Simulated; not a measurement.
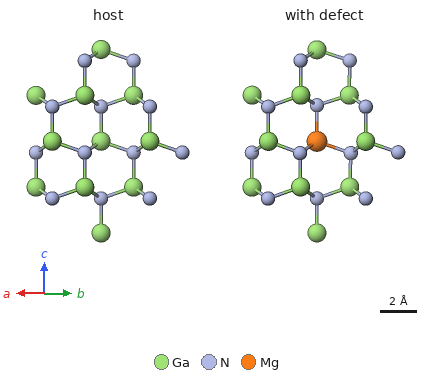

Left: perfect GaN. Right: the same region with one point defect, after relaxing the atoms in a supercell of 36 sites. Style: ball-and-stick. Shown: the atoms within 5.4 Å of one point, in a slice 3.4 Å thick across the line of sight, along [110].

The calculation used an electronic-structure code, DFT PBEsol, scalar-relativistic, plane waves, PAW. (plane-wave cutoff 420 eV; k-point mesh 2 × 2 × 2; occupations gaussian; smearing width 0.01 eV; mesh shifted by (0.5, 0.5, 0.5); no spin polarisation) The cell is small and the k-mesh coarse, so the numbers are rough. A uniform background neutralises the charged cell. The axes drawn are those of the host's conventional cell.

**What kind of defect was made?**

A gallium atom is replaced by magnesium.

The charge state of the cell is −1.

**What does the relaxation do around it?**

In the host the Ga atom has 4 N at 1.95 Å; the Mg atom ends with 4 N at 2.03 to 2.04 Å. Of the host's atoms, a nitrogen atom moves furthest from its site, by 0.09 Å.

Wall time of the runs with 36 atoms in the input, where recorded: PBEsol single point, 15 s; PBEsol relaxation, 2.5 min. They ran on 4 threads of AMD EPYC (Zen 3). The times give a sense of scale, and aren't a controlled comparison. The machines were shared, and the program was a development build.
